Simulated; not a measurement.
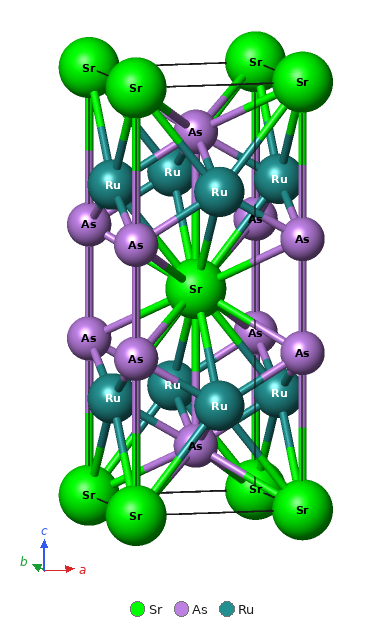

View slightly off an axis, drawn as a ball-and-stick model. The frame is the conventional unit cell; atoms at its boundary are shown with their periodic copies.

Cell constants: a = 4.12 Å, b = 4.12 Å, c = 10.28 Å, α = 90.00°, β = 90.00°, γ = 90.00°.

### Find the formula by counting the atoms in the cell.

SrAs2Ru2. The cell holds 2 Sr, 4 As, 4 Ru, counting shared atoms by their share.

### State the lattice type.

Body-centred tetragonal.

### Determine the space group.

I4/mmm (No. 139), with Sr on 2a, As on 4e and Ru on 4d.

### To which structure type does it belong?

ThCr₂Si₂ type.

The model was built from a structure listed in the Materials Project. It was relaxed at fixed volume with the program, DFT r2SCAN, scalar-relativistic, plane waves, PAW.

At this level of theory the run's own cell isn't at rest (compressed, at 12 GPa), so its distances can differ from those at equilibrium, the more so the softer the solid.

The r2SCAN fixed-volume relaxation behind this (5 atoms in its input) needed 3.8 min of wall time on 2 threads of virtual AMD Turin (Zen 5), with a peak memory of 1.2 GiB. The host was shared with other jobs. The program was a development build.
